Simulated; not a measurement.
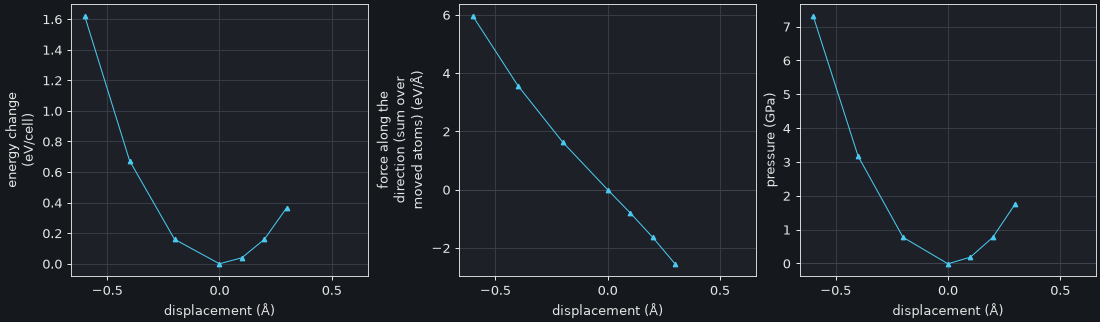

The picture above shows the energy change, force along the direction (sum over moved atoms) and pressure against displacement for MgO, space group P-6m2 (No. 187).

Starting cell:
```
CELL_PARAMETERS angstrom
1.46886 2.54414 2.67979
-1.46886 -2.54414 2.67979
4.40659 -2.54414 0.00000
ATOMIC_POSITIONS crystal
Mg 0.50000 0.50000 0.00000
Mg 0.25000 0.75000 0.50000
Mg 0.75000 0.25000 0.50000
Mg 0.00000 0.00000 0.00000
O 0.75000 0.75000 0.33333
O 0.50000 0.00000 0.83333
O 0.00000 0.50000 0.83333
O 0.25000 0.25000 0.33333
```

How it was computed, with an electronic-structure code: one atom of a crystal moved along a line, all else fixed, by plane-wave density functional theory with PAW datasets, free energies less that of the undisturbed cell, pressure positive in compression; scalar-relativistic. Level: PBE, no spin polarisation.

- wave cutoff: 420 eV
- k mesh: 6×6×6
- occupations: Gaussian
- smearing width: 0.05 eV
- k shift: (0, 0, 0) (mesh steps)
- start: relaxed
- moved atom: 5
- direction: (1, 0, 0) (Cartesian unit vector)

The points at displacement 0.4 Å, 0.5 Å and 0.6 Å are left out of the plot. What values does the calculation give there?

```csv
displacement (Å),energy change (eV/cell),force along the direction (sum over moved atoms) (eV/Å),pressure (GPa)
0.4,0.67,-3.6,3.172
0.5,1.08,-4.7,5.017
0.6,1.61,-5.9,7.315
```

Time and hardware: 10 of the runs behind this (PBE single point; inputs of 8 atoms) took 7.2 to 10 s of wall time each (median 7.7 s), on one thread of Intel Xeon 6975P-C (Granite Rapids). Launch command: `dft run input.yaml --threads 1 --pin off --max-ram 2560MiB --backend cpu --events-out ev --progress --plain --runs-dir out`. The hosts were shared, and the program was a development build.
